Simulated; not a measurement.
Single-point calculation of Al$_{2}$Cu

Al$_{2}$Cu (12 atoms in the cell), computed with DFT PBEsol, scalar-relativistic, plane waves, PAW, no spin polarisation.

The structure derives from a Materials Project entry. It belongs to a series of runs on one base structure; here: atom 1 (Al) moved +0.200 A towards its neighbour atom 9 (Cu) at 2.480 A. Figures and captions count atoms from 1; the log counts them from 0 in places.

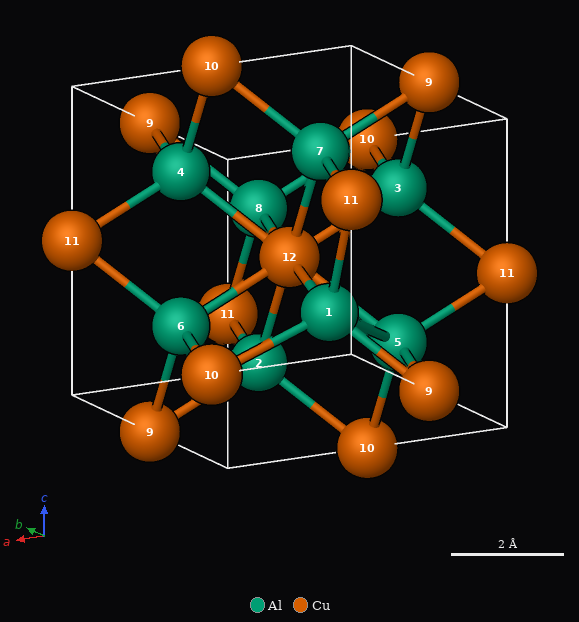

Fig. 1: The input geometry (ball-and-stick view of the cell of the calculation, seen at an oblique angle; atoms are numbered from 1 in the order of the input). An atom can appear more than once, as a periodic image.

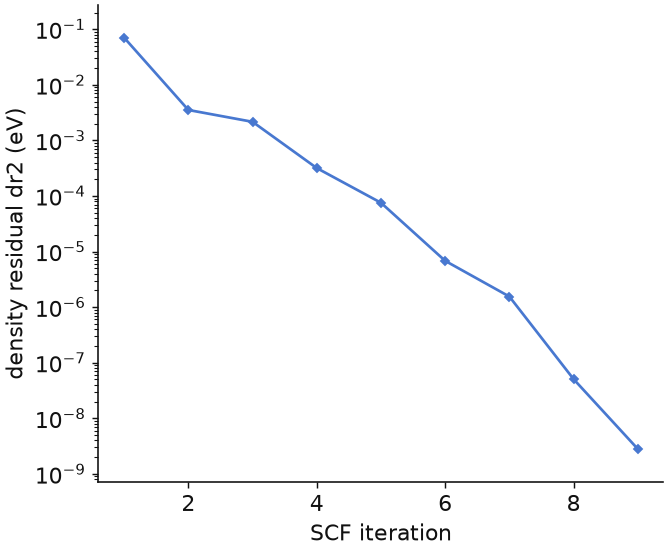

Fig. 2: Convergence of the self-consistent field: density residual dr2 against the SCF iteration. The residual falls at every step.

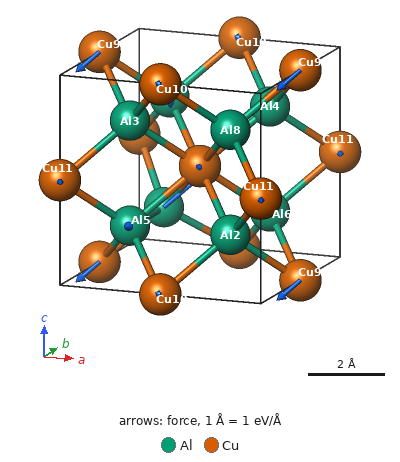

Fig. 3: Forces on the atoms as blue arrows (ball-and-stick view of the cell of the calculation, seen at an oblique angle; atoms are numbered from 1 in the order of the input); the smallest are left out. The largest act on Al1 (1.70 eV/Å); Cu9 (0.86 eV/Å). The geometry is not a stationary point of this energy.

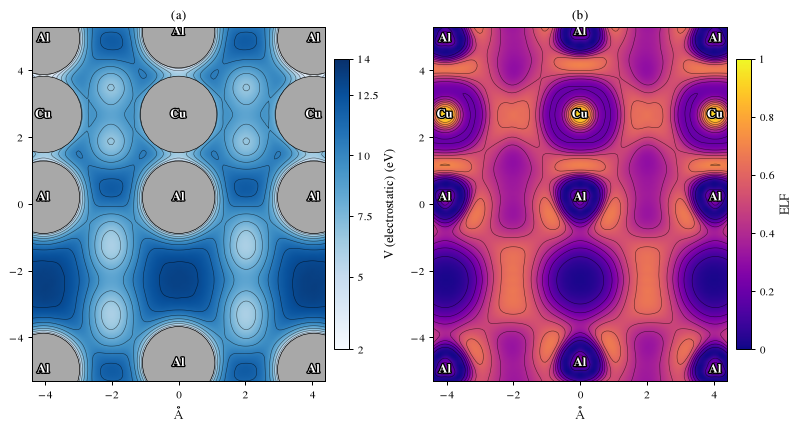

Fig. 4: (a) electrostatic potential energy of an electron; (b) electron localisation function on the (010) plane of the conventional cell. Grey discs, where drawn, cover atomic cores. The section cuts through Al and Cu sites. Al–Cu (2.28 Å): the ELF peaks at about 0.65 between the atoms. Al–Cu (2.48 Å): the ELF peaks at about 0.70 between the atoms. The strong features right at Cu lie inside the PAW spheres (semicore, d or f shells) and say nothing about bonding. Outside the cores the potential energy rises away from the atoms and is highest about 2.4 Å from the nearest atoms; outside the discs it spans about 10 eV, and its zero is arbitrary. The plotted fields are those of the smooth pseudo-waves, so they aren't physical inside the PAW spheres.

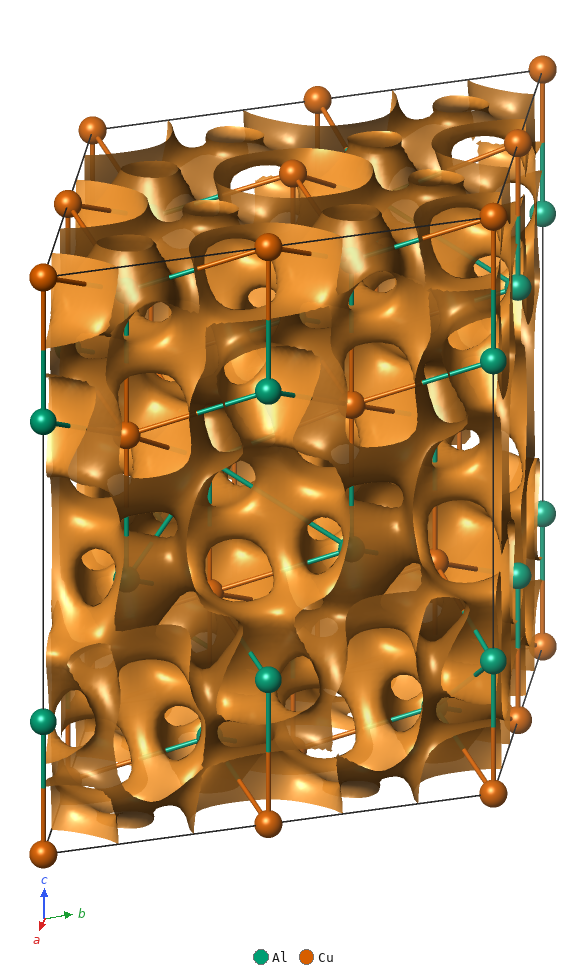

Fig. 5: Isosurface of the electron localisation function at 0.5 (orange), seen at an oblique angle. Core shells and regions of very low density are left out. Sticks mark near contacts. The outline is the cell set on symmetry axes. Along the contacts the grid gives the following. Al–Cu (2.28 Å): the ELF peaks at about 0.65 between the atoms. Al–Al (2.75 Å): the ELF peaks at about 0.70 between the atoms.

The input and output of the run follow.

## Input file
```yaml
crystal:
  lattice:
    - [0.0, 0.0, 5.726027311]
    - [-4.0492631027, 4.0492631027, 0.0]
    - [-4.0492631027, -4.0492631027, 0.0]
  atoms:
    - { symbol: Al, position: [0.2298353402, 0.7298353402, 0.2298353402] }
    - { symbol: Al, position: [0.75, 0.25, 0.25] }
    - { symbol: Al, position: [0.25, 0.25, 0.75] }
    - { symbol: Al, position: [0.75, 0.75, 0.75] }
    - { symbol: Al, position: [0.25, 0.25, 0.25] }
    - { symbol: Al, position: [0.75, 0.75, 0.25] }
    - { symbol: Al, position: [0.25, 0.75, 0.75] }
    - { symbol: Al, position: [0.75, 0.25, 0.75] }
    - { symbol: Cu, position: [0.0, 0.5, 0.0] }
    - { symbol: Cu, position: [0.5, 0.0, 0.0] }
    - { symbol: Cu, position: [0.0, 0.0, 0.5] }
    - { symbol: Cu, position: [0.5, 0.5, 0.5] }
basis:
  ecutwfc: 420
kpoints:
  mp_grid: { grid: [8, 8, 8] }
hamiltonian:
  xc: pbesol
scf:
  occupations: { method: gaussian, width: 0.15 }
output:
  forces: true
  stress: true
  eigenvalues: true
  write_density: true
  write_potential: true
  elf: true
  volumetric_format: npy
```

Launched with:
```bash
dft run input.yaml --threads 1 --pin off --max-ram 2560MiB --backend cpu --events-out ev --progress --plain --runs-dir out
```

## Output
```
Engine: dft, x86_64-unknown-linux-gnu
Pseudopotentials: kind: paw
Pseudopotential: Al, paw, valence charge 3, recommended cutoff 420 eV (normal), Al.paw
Pseudopotential: Cu, paw, valence charge 19, recommended cutoff 420 eV (normal), Cu.paw
Functional definition: PBEsol
  exchange = pbesol_x
  correlation = pbesol_c
Crystal: 12 atoms, lattice volume = 187.774 Å³
Basis set: ecut = 420 eV, 3743 PW (Γ), exchange–correlation on 80×80×80 points (8 copies of the dense FFT grid, shifted against one another)
Bands: 62, of which v1, the nominal top of the filled ones, is band 50 counted from 1 (49 counted from 0)
Symmetry: 2 space group operations
Space group: Cm (ITA 8), of the structure as read, at distance tolerance 5.7e-5 Å
k-points: 150 of 512 (time reversal used)
Non-local potential: Al, projectors of the file, l = 0: 2, l = 1: 2, l = 2: 1
Non-local potential: Cu, projectors of the file, l = 0: 3, l = 1: 2, l = 2: 3, l = 3: 1
PAW form: soft (Blöchl's): semilocal exchange-correlation on the pseudo side does not see the compensation charge
PAW frozen core: Al, regenerated for the run's functional, and the local potential with it (the file was generated under x = pbe(κ = 0.804, μ = 0.2195149727645171), c = pbe(β = 0.06672455060314922))
PAW frozen core: Cu, regenerated for the run's functional, and the local potential with it (the file was generated under x = pbe(κ = 0.804, μ = 0.2195149727645171), c = pbe(β = 0.06672455060314922))
PAW one-centre angular grid: Al, 110 points (default); XC on 64 Gauss nodes
PAW one-centre angular grid: Cu, 590 points (default); XC on 64 Gauss nodes
Initial density: superposition of atomic densities (neutral atoms: chi_scale 0, normalization atom), corrected by the library's trained network
Initial wavefunctions: pseudopotential atomic-orbital guess
Functional: x = pbesol(κ = 0.804, μ = 0.12345679012345678), c = pbesol(β = 0.046)
SCF iter   1: F=—  HF=-30553.560058 eV  |F-HF|=—  |Δ(HF+E_count)|=         —  Δρ=8.24e-3  dr2=7.05e-2  ethr=1.77e-3  ⟨swp⟩=8.1  Hψ=41726  notcnv=0  defer=8
preconditioner: auto → Kerker (q_TF=auto, 2.456 Å⁻¹)  [metal: Δε(μ)=0.017 eV  Ē_g=7.192 eV  σ=0.150 eV  W_gap=0.06  n_scr=56 (ndim 8)  ℏωp=22.3 eV  f_vac=0.001  D(μ)=2.33/eV (n_scr^D=6)]
SCF iter   2: F=—  HF=-30553.547575 eV  |F-HF|=—  |Δ(HF+E_count)|=   1.25e-2  Δρ=1.31e-3  dr2=3.53e-3  ethr=7.05e-5  ⟨swp⟩=2.2  Hψ=15928  notcnv=0  defer=17
SCF iter   3: F=—  HF=-30553.547021 eV  |F-HF|=—  |Δ(HF+E_count)|=   5.53e-4  Δρ=1.08e-3  dr2=2.16e-3  ethr=3.53e-6  ⟨swp⟩=2.0  Hψ=12196  notcnv=0  defer=17
SCF iter   4: F=—  HF=-30553.547171 eV  |F-HF|=—  |Δ(HF+E_count)|=   1.50e-4  Δρ=3.25e-4  dr2=3.18e-4  ethr=2.16e-6  ⟨swp⟩=1.2  Hψ=9498  notcnv=0  defer=17
SCF iter   5: F=—  HF=-30553.547219 eV  |F-HF|=—  |Δ(HF+E_count)|=   4.74e-5  Δρ=2.44e-4  dr2=7.55e-5  ethr=3.18e-7  ⟨swp⟩=2.0  Hψ=12724  notcnv=0  defer=17
SCF iter   6: F=—  HF=-30553.547225 eV  |F-HF|=—  |Δ(HF+E_count)|=   6.46e-6  Δρ=6.66e-5  dr2=6.81e-6  ethr=7.55e-8  ⟨swp⟩=2.0  Hψ=14779  notcnv=0  defer=17
SCF iter   7: F=—  HF=-30553.547226 eV  |F-HF|=—  |Δ(HF+E_count)|=   2.40e-7  Δρ=2.34e-5  dr2=1.55e-6  ethr=6.81e-9  ⟨swp⟩=2.0  Hψ=11835  notcnv=0  defer=17
SCF iter   8: F=—  HF=-30553.547225 eV  |F-HF|=—  |Δ(HF+E_count)|=   3.43e-7  Δρ=4.05e-6  dr2=5.07e-8  ethr=1.00e-10  ⟨swp⟩=11.8  Hψ=64673  notcnv=0
SCF iter   9: F=-30553.547225 eV  HF=-30553.547225 eV  |F-HF|=1.46e-9  |Δ(HF+E_count)|=   1.55e-8  Δρ=9.89e-7  dr2=2.81e-9  ethr=5.07e-11  ⟨swp⟩=7.0  Hψ=49221  notcnv=0
SCF 1 converged in 9 iterations: F = -30553.547225 eV  dr2 = 2.81e-9
  greatest PAW one-centre occupation: 1.000 electrons in one spin orbital (limit 2), on the Cu atom at site 10 (counted from 0), in its partial waves of l = 0
SCF converged after 9 iterations
Free energy (F): -30553.547225 eV
Harris-Foulkes:  -30553.547225 eV  (|F-HF|=1.46e-9)
Internal energy: -30553.521258 eV  (E = F + TS)
E sigma→0 (E₀):  -30553.534242 eV
Entropy (-TS):   -0.025967 eV (-2.164 meV/atom)
Fermi energy:    9.361016 eV
--- Per-component energies (eV) ---
  E_band       = -1964.878316
  E_kinetic    = 1387.928981
  E_local      = -23530.362610  (includes V_loc(G=0)·N_el)
  E_nonlocal   = 1615.141163
  E_hartree    = 10521.163796
  E_xc         = -677.432373
  E_vxc        = -703.098735  (∫ρ·V_xc dr)
  E_paw        = -10115.834371  (= ΣΔE_a)
  E_vpaw       = -1776.813626  (= ΣTr[D̂ρ^β])
  E_aug_tail   = 0.000915  (compensation charges beyond the density's cutoff)
  E_ewald      = -9755.104680
  E_core_change = 0.977921  (= ΣΔE_core)
  E_smearing   = -0.025967  (= −TS)
  E_closure    = 0.000000  (closes the sum)
  Σ components = -30553.547225   (vs F -30553.547225, Δ=0.00e0)
--- Forces (eV/Å), atoms counted from 1 ---
  atom   1  Al    -1.38474349     0.00000000     0.97945906
  atom   2  Al     0.02235598    -0.02194782    -0.03131635
  atom   3  Al     0.04428236     0.00000000    -0.00028909
  atom   4  Al     0.02235598     0.02194782    -0.03131635
  atom   5  Al     0.20306485    -0.23940109     0.02570520
  atom   6  Al    -0.03640223     0.00000000    -0.31321045
  atom   7  Al     0.20306485     0.23940109     0.02570520
  atom   8  Al     0.01130659     0.00000000    -0.00800208
  atom   9  Cu     0.70129460     0.00000000    -0.49585804
  atom  10  Cu     0.03001999    -0.12330982    -0.10842892
  atom  11  Cu     0.15338874     0.00000000     0.06597498
  atom  12  Cu     0.03001999     0.12330982    -0.10842892
  max |Σ_I F_I| component: 8.20e-6 eV/Å
--- Stress (GPa, compression-positive) ---
        0.943050       0.000000      -0.824432
        0.000000      -0.222739       0.000000
       -0.824432       0.000000       0.370467
  P = ⅓ Tr σ = 0.3636 GPa (3.636 kbar)
--- Band table (eV; the first three rows and the last of 150) ---
  k-point 0: bands = ["-104.3554", "-104.1645", "-104.1645", "-104.1645", "-61.8934", "-61.8335", "-61.8335", "-61.6708", "-61.6708", "-61.6708", "-61.6694", "-61.6694", "-61.6694", "-61.6497", "-61.6496", "-61.6496", "-0.9559", "3.1029", "3.1647", "3.1654", "3.4593", "3.4594", "3.4989", "4.1716", "4.1739", "4.1741", "4.7497", "4.7737", "4.7738", "5.2000", "5.2410", "5.2411", "5.3066", "5.3067", "5.3288", "5.3472", "5.3473", "5.4935", "5.4936", "5.5542", "5.5973", "5.6494", "5.6496", "7.3441", "7.3445", "7.3547", "7.3607", "7.3811", "7.3814", "9.7899", "9.7907", "9.7989", "10.8232", "10.8235", "10.9395", "12.1501", "12.2639", "12.2642", "12.3665", "12.3670", "12.3943", "13.7299"]
  k-point 1: bands = ["-104.3553", "-104.1645", "-104.1645", "-104.1645", "-61.8934", "-61.8335", "-61.8335", "-61.6708", "-61.6708", "-61.6708", "-61.6694", "-61.6694", "-61.6694", "-61.6497", "-61.6496", "-61.6496", "-0.8855", "2.3653", "3.1968", "3.2080", "3.5114", "3.5176", "4.1348", "4.1460", "4.1665", "4.2396", "4.7403", "4.7728", "4.7837", "5.1929", "5.2310", "5.2349", "5.2958", "5.3004", "5.3311", "5.3448", "5.3486", "5.4524", "5.4820", "5.5334", "5.5356", "5.6218", "5.7969", "7.0873", "7.1053", "7.2537", "7.2592", "7.4692", "7.4734", "9.8302", "10.1882", "10.1966", "10.9074", "11.1652", "11.2214", "11.2853", "11.2924", "11.9564", "11.9909", "13.4105", "13.4444", "14.2329"]
  k-point 2: bands = ["-104.3553", "-104.1645", "-104.1645", "-104.1645", "-61.8934", "-61.8335", "-61.8335", "-61.6708", "-61.6708", "-61.6708", "-61.6694", "-61.6694", "-61.6694", "-61.6497", "-61.6496", "-61.6496", "-0.6747", "1.5234", "3.3194", "3.3299", "3.6716", "3.6888", "4.0612", "4.0637", "4.2510", "4.6852", "4.7424", "4.8056", "4.8136", "5.1367", "5.1410", "5.1637", "5.2024", "5.2273", "5.2906", "5.3415", "5.3698", "5.3940", "5.4086", "5.5092", "5.5101", "5.6044", "6.4603", "6.5884", "6.6059", "7.0625", "7.0865", "7.7723", "7.7769", "9.9490", "10.3371", "10.3585", "11.0859", "11.1004", "11.1058", "11.2208", "11.4037", "12.0567", "12.1193", "13.6834", "14.6025", "14.6547"]
  k-point 149: bands = ["-104.3553", "-104.1645", "-104.1645", "-104.1645", "-61.8934", "-61.8335", "-61.8335", "-61.6708", "-61.6708", "-61.6708", "-61.6695", "-61.6694", "-61.6694", "-61.6497", "-61.6496", "-61.6496", "1.6554", "1.8732", "1.8732", "1.9482", "2.7027", "2.7607", "2.7607", "2.9744", "4.8123", "4.8394", "4.8394", "4.8902", "4.8903", "4.9488", "4.9887", "4.9888", "5.3192", "5.3192", "5.3255", "5.3708", "5.3709", "5.3942", "5.4459", "5.4459", "5.4538", "5.4616", "5.4836", "5.4837", "9.7939", "9.8757", "9.8764", "9.9485", "9.9487", "9.9779", "10.1530", "10.1536", "12.1689", "12.1693", "12.3330", "12.3416", "12.3417", "12.4386", "12.4390", "12.4910", "13.0763", "13.2479"]
```

## Key numbers

```csv
quantity,value
outcome,converged
space group (tolerance 0.01 Å),R3m (160)
electrons treated,100
free energy,−30553.5472 eV
Fermi energy,9.361 eV
gap on the k-point mesh,none (metallic)
pressure,0.36 GPa
largest force (length of the vector),1.696 eV/Å
hardware,"1 thread of AMD EPYC (Zen 5), 32 GiB of memory available, shared host"
wall time,74 s
peak memory,1.3 GiB
```
